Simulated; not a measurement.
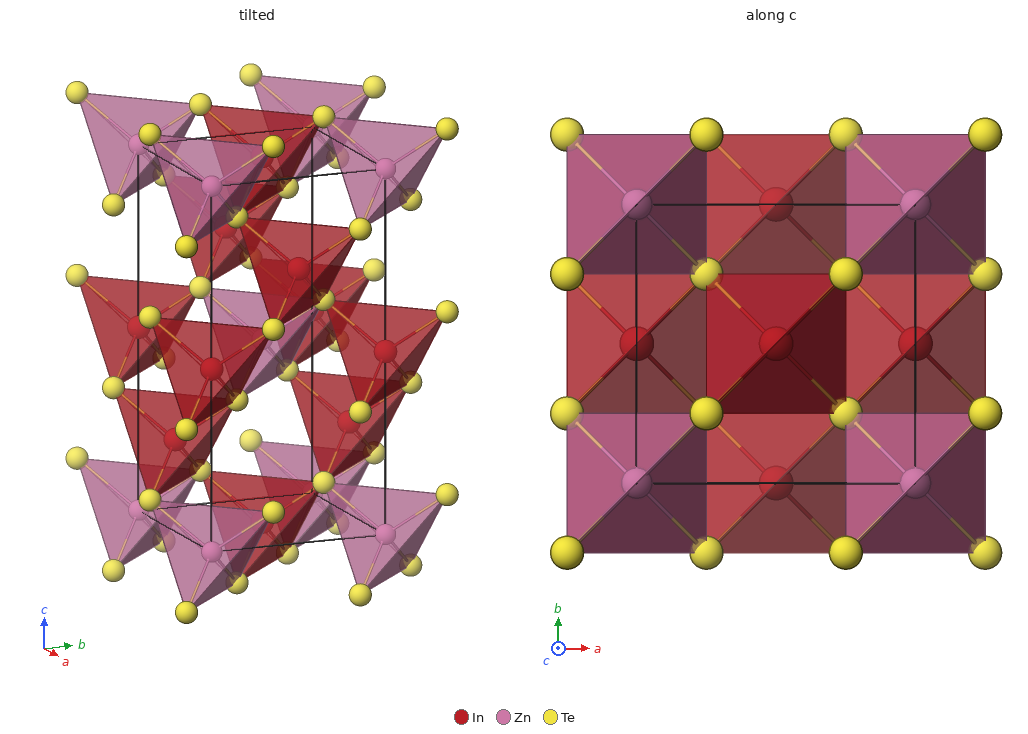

Drawn in the polyhedral manner and seen slightly off an axis and along the c axis. Atoms at the boundary of the conventional unit cell (the box) are drawn once for each face, edge or corner they touch. A few atoms beyond the faces are included. Cell: a = 6.09 Å, b = 6.09 Å, c = 12.18 Å, α = 90.00°, β = 90.00°, γ = 90.00°.

The geometry is that of a structure as deposited in the Crystallography Open Database, scaled to 98.5 % of the listed volume, without relaxation. It was run through an electronic-structure code as a DFT input.

> In words:

The compound is ZnIn$_{2}$Te$_{4}$. It belongs to space group I-4 (No. 82) and has a body-centred tetragonal lattice. Content of the cell: 2 Zn, 4 In, 8 Te (Z = 2). The polyhedra are InTe4 tetrahedra and ZnTe4 tetrahedra; they share corners. Each In atom has four Te in a tetrahedral arrangement at about 2.6 Å around it. Zn sits among four Te in a tetrahedral arrangement at about 2.6 Å. Each Te has two In and one Zn in a trigonal pyramidal arrangement (about 2.6 Å to In, 2.6 Å to Zn). The bonds build a three-dimensional framework.

Method used: DFT, PAW plane waves, r2SCAN. It ran with cutoff 500 eV, k-points about 0.23 Å⁻¹ apart, cold smearing of 0.12 eV, no spin polarisation.

> Is it conducting or gapped at this level?

A semiconductor at this level, with a gap of 1.76 eV on the k-mesh.

> List the Bader charges.

Zn +0.60 e; In +0.83 e; Te -0.57 e.

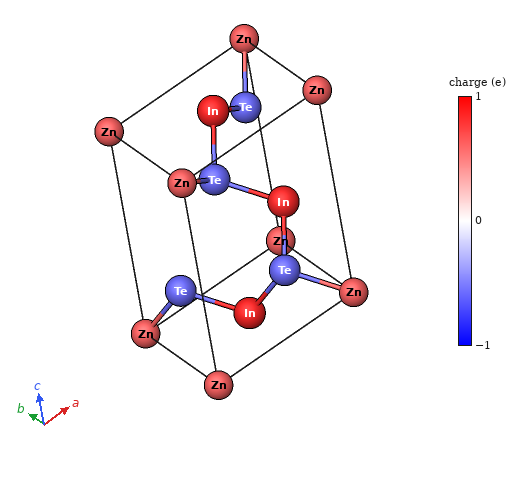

The atoms coloured by those charges. The run's cell of 7 atoms is drawn, so axes and origin can differ from the first picture.

> Is this an equilibrium geometry for the method given?

No. The largest force is 1.88 eV/Å, on Te. The pressure is 7.7 GPa, so the cell would expand.

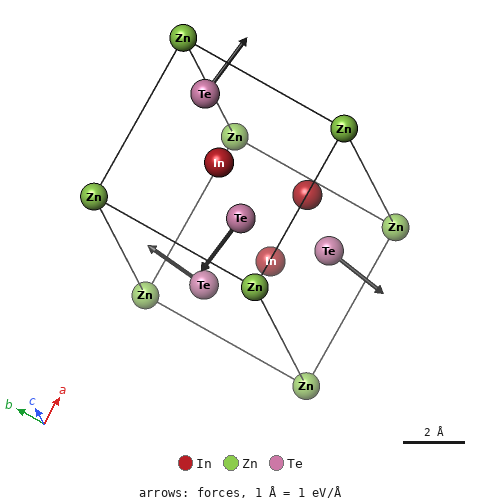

The forces as arrows. The run's cell of 7 atoms is drawn, so axes and origin can differ from the first picture.

Time and hardware: the run behind this (7 atoms in its input) took 4.1 min of wall time on one thread (processor not recorded). The program was a development build.
